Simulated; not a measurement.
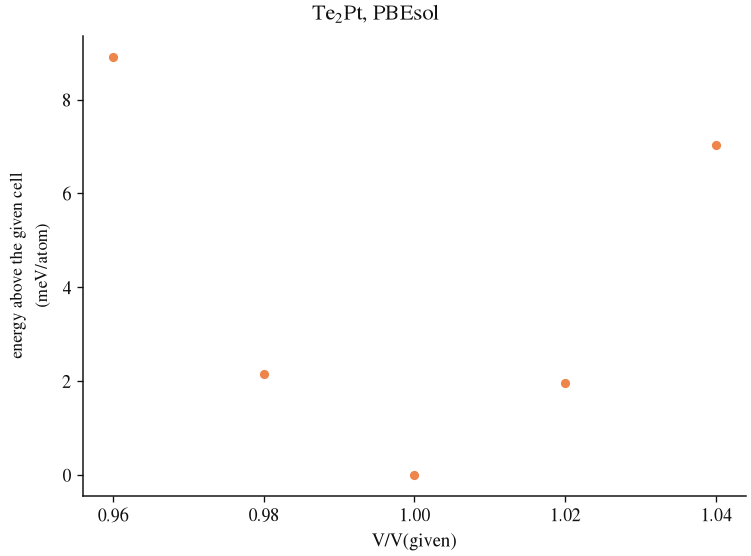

The plot gives the computed energy above the given cell against V/V(given) for Te₂Pt, space group P-3m1 (No. 164).

Structure:
```cif
data_structure
_symmetry_space_group_name_H-M 'P 1'
_symmetry_Int_Tables_number 1
_cell_length_a 4.0469
_cell_length_b 4.0469
_cell_length_c 5.1174
_cell_angle_alpha 90.000
_cell_angle_beta 90.000
_cell_angle_gamma 120.000
_cell_volume 72.58
loop_
_atom_site_label
_atom_site_type_symbol
_atom_site_fract_x
_atom_site_fract_y
_atom_site_fract_z
_atom_site_occupancy
Te1 Te 0.33333 0.66667 0.26273 1
Te2 Te 0.66667 0.33333 0.73727 1
Pt1 Pt 0.00000 0.00000 0.00000 1
```

Computed with an electronic-structure code: plane-wave density functional theory, PAW datasets, Gaussian smearing 0.05 eV: equation of state, the given zero-pressure cell scaled in volume with shape and atoms relaxed (as far as symmetry leaves them free). Level: PBEsol, no spin polarisation. The state reached is without moments.

```
                setting   value
exact exchange fraction       0
          fraction rule   fixed
     exchange screening   0 1/Å
            wave cutoff  420 eV
                 k mesh   8×8×6
```

V(given) is 24.19 Å³/atom.

From this curve and the settings, what does the calculation give for the pressure at the same points?

The pressure falls from 3.07 GPa at V/V(given) 0.96 to −2.07 GPa at 1.04, and changes sign near 1.00.

```
V/V(given)  pressure (GPa)
      0.96            3.07
      0.98            1.41
      1.00           -0.02
      1.02           -1.21
      1.04           -2.07
```

Caveats: no spin-orbit coupling, which matters for these elements.

Time and hardware: 5 of the runs behind this (PBEsol fixed-volume relaxation; inputs of 3 atoms) took 5.3 to 5.7 s of wall time each (median 5.5 s), on 4 threads of Arm Neoverse V2. Launch command: `dft run input.yaml --threads 4 --pin off --max-ram 8192MiB --backend cpu --events-out ev --progress --plain --runs-dir out`. The hosts were shared, so the times are rough. The program was a development build.
